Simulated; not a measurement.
Input of the run:

```yaml
crystal:
  lattice:
    - [0.0, 2.383, 2.383]
    - [2.383, 0.0, 2.383]
    - [2.383, 2.383, 0.0]
  atoms:
    - { symbol: Lu, position: [0.0, 0.0, 0.0] }
    - { symbol: "N", position: [0.5, 0.5, 0.5] }
hamiltonian:
  xc: r2scan
  pseudopotentials: { kind: paw_fr }
magnetization:
  noncollinear: true
  spin_orbit: true
kpoints:
  mp_grid: { grid: [7, 7, 7] }
  band_path:
    path:
      - [[0.0, 0.0, 0.0], [0.5, 0.0, 0.5], [0.5, 0.25, 0.75], [0.375, 0.375, 0.75], [0.0, 0.0, 0.0], [0.5, 0.5, 0.5], [0.625, 0.25, 0.625], [0.5, 0.25, 0.75], [0.5, 0.5, 0.5], [0.375, 0.375, 0.75]]
      - [[0.625, 0.25, 0.625], [0.5, 0.0, 0.5]]
    npoints: 14
scf:
  occupations: { method: fermi_dirac, width: 0.05 }
  n_extra_bands: 6
output:
  forces: true
  stress: true
  eigenvalues: true
  fatbands: true
  write_density: true
  write_potential: true
  elf: true
  volumetric_format: npy
```

System: rocksalt LuN, space group Fm-3m (No. 225), 2 atoms in the primitive cell.

r2SCAN, built-in PAW, spin-orbit coupling, no magnetisation, 7×7×7 k mesh, 500 eV cutoff, Fermi-Dirac smearing of 0.05 eV.

Predict the main features of the band structure. The path is Γ–X–W–K–Γ–L–U–W–L–K|U–X.

The material is gapped. The gap along this path is 0.23 eV and indirect, from the valence-band top at Γ to the conduction-band bottom at X; the smallest direct gap is 0.88 eV, at X. The valence-band top at Γ is fourfold; a twofold level follows 0.01 eV lower. The direct gaps are 3.43 eV at Γ, 0.88 eV at X and 4.42 eV at U.

The PAW data sets were made with another functional. LDA, GGA and most meta-GGA functionals understate gaps. Semilocal functionals put the filled 4f levels of Lu too high. The cell is at −4 GPa in this functional.

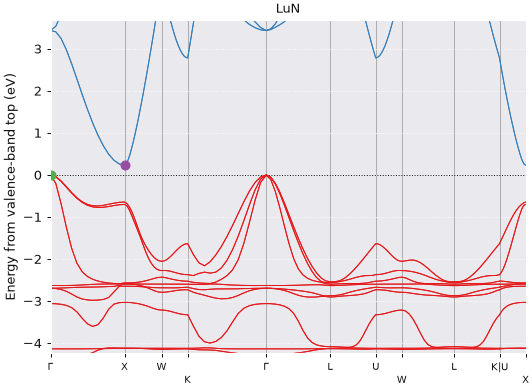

Band structure. Energies are counted from the top of the valence band.

The r2SCAN band structure with spin-orbit coupling behind this (2 atoms in its input) took 35 s on 2 threads of Arm Neoverse V1, with a peak memory of 0.56 GiB. Command: `dft run input.yaml --threads 2 --pin off --max-ram 5632MiB --backend cpu --events-out ev --progress --plain --runs-dir out`. The host was shared, so the time is rough. The program was a development build.
